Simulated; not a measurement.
Zr12S12Br (slab)

```cif
data_structure
_symmetry_space_group_name_H-M 'P 1'
_symmetry_Int_Tables_number 1
_cell_length_a 7.3942
_cell_length_b 7.3942
_cell_length_c 26.5467
_cell_angle_alpha 90.000
_cell_angle_beta 90.000
_cell_angle_gamma 120.000
_cell_volume 1256.98
loop_
_atom_site_label
_atom_site_type_symbol
_atom_site_fract_x
_atom_site_fract_y
_atom_site_fract_z
_atom_site_occupancy
S1 S 0.16667 0.33333 0.32019 1
S2 S 0.16667 0.83333 0.32019 1
S3 S 0.66667 0.33333 0.32019 1
S4 S 0.66667 0.83333 0.32019 1
Zr1 Zr 0.33333 0.16667 0.37705 1
Zr2 Zr 0.33333 0.66667 0.37705 1
Zr3 Zr 0.83333 0.16667 0.37705 1
Zr4 Zr 0.83333 0.66667 0.37705 1
S5 S 0.50000 0.50000 0.43390 1
S6 S 0.50000 0.00000 0.43390 1
S7 S 0.00000 0.50000 0.43390 1
S8 S 0.00000 0.00000 0.43390 1
Zr5 Zr 0.69679 0.34839 0.49458 1
Zr6 Zr 0.66667 0.83333 0.49421 1
Zr7 Zr 0.15161 0.34839 0.49458 1
Zr8 Zr 0.15161 0.80321 0.49458 1
S9 S 0.82796 0.67204 0.55279 1
S10 S 0.82796 0.15593 0.55279 1
S11 S 0.34407 0.67204 0.55279 1
S12 S 0.33333 0.16667 0.53619 1
Zr9 Zr 0.00000 0.50000 0.59501 1
Zr10 Zr 0.02885 0.01443 0.59771 1
Zr11 Zr 0.48557 0.47115 0.59771 1
Zr12 Zr 0.48557 0.01443 0.59771 1
Br1 Br 0.66667 0.83333 0.66621 1
```

Relaxed with some atoms or directions held in place (force components of up to 1.3 eV/Å remain); computed without spin polarisation.

Level of theory: DFT PBE, scalar-relativistic, plane waves, PAW.

**What can the converged valence pseudo-density and electron localisation function tell about the bonding?**

Zr–S (2.47 Å): ρ at the midpoint is about 0.46 e/Å³; the ELF peaks at about 0.80 in the valence shell of S, 0.8 Å from its nucleus, and is about 0.25 at the midpoint; no localised pair shows between them.
Zr–Br (2.95 Å): ρ at the midpoint is about 0.22 e/Å³; the ELF is about 0.30 at the midpoint and 0.10 at its lowest between the atoms (no localised pair shows between them).
Zr–S (2.52 Å): ρ at the midpoint is about 0.4 e/Å³; the ELF peaks at about 0.80 in the valence shell of S, 0.8 Å from its nucleus, and is about 0.25 at the midpoint (no localised pair shows between them).
Zr–S (2.58 Å): the density is about 0.37 e/Å³ at the midpoint; the ELF peaks at about 0.85 in the valence shell of S, 0.8 Å from its nucleus, and is about 0.25 at the midpoint; no shared electron pair shows on this line.

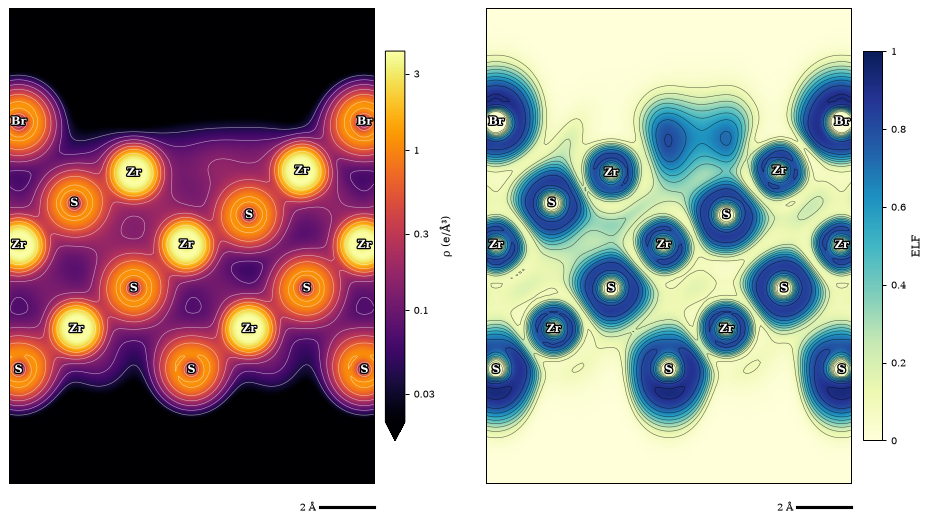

Computed valence pseudo-density and electron localisation function on the (110) plane of the calculation cell, a cut from vacuum to vacuum, in this order. 

Timing: the PBE relaxation behind this (25 atoms in its input) took 5.3 min (wall time) on 4 threads of Intel Xeon Platinum 8259CL (Skylake/Cascade Lake), with a peak memory of 3.8 GiB. Launch command: `dft run input.yaml --threads 4 --pin off --max-ram 10240MiB --backend cpu --events-out ev --progress --plain --runs-dir out`. The host was shared, so the time is rough. The program was a development build.
